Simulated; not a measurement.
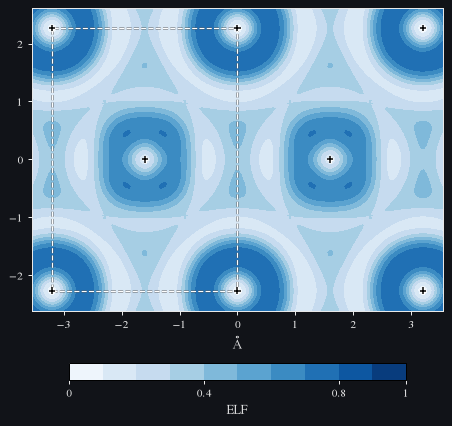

The electron localisation function on a plane through atoms (crosses mark nuclei in the plane).

All numbers below come from DFT r2SCAN, scalar-relativistic, plane waves, PAW.

Candidates:
A. SrIr$_{2}$, a = 7.79 Å, b = 7.79 Å, c = 7.79 Å, α = 90.00°, β = 90.00°, γ = 90.00°. Space group Fd-3m; started from the MgCu2 prototype; changed on purpose from its base cell (volume × 1.040); computed pressure about −6 GPa in this cell; computed without spin polarisation.
B. LuSi$_{2}$Rh$_{2}$, a = 10.64 Å, b = 4.01 Å, c = 4.01 Å, α = 90.00°, β = 112.13°, γ = 90.00°. Space group Cm; started from the ThCr2Si2 prototype; changed on purpose from its base cell (atom 4 (Si) moved 0.02 A along y); computed without spin polarisation.
C. NbRu, a = 3.20 Å, b = 3.20 Å, c = 3.20 Å, α = 90.00°, β = 90.00°, γ = 90.00°. Space group Pm-3m; started from the NbRu prototype; changed on purpose from its base cell (volume × 1.040); computed pressure about −9 GPa in this cell; computed without spin polarisation.

### Which system is this?

Candidate C: NbRu on the (011̄) plane of the conventional cell, which holds Nb and Ru. Nb–Ru (2.77 Å): the ELF is about 0.25 at the midpoint; no shared electron pair shows on this line.

Cost: 3 timed runs behind this (r2SCAN single point; inputs of 2 to 6 atoms) took 0.77 to 28 s of wall time each, on 4 threads of various AMD EPYC and Intel Xeon processors. Launch command: `dft run input.yaml --threads 4 --pin off --max-ram 7168MiB --backend cpu --events-out ev --progress --plain --runs-dir out`. The hosts were shared, and the program was a development build.
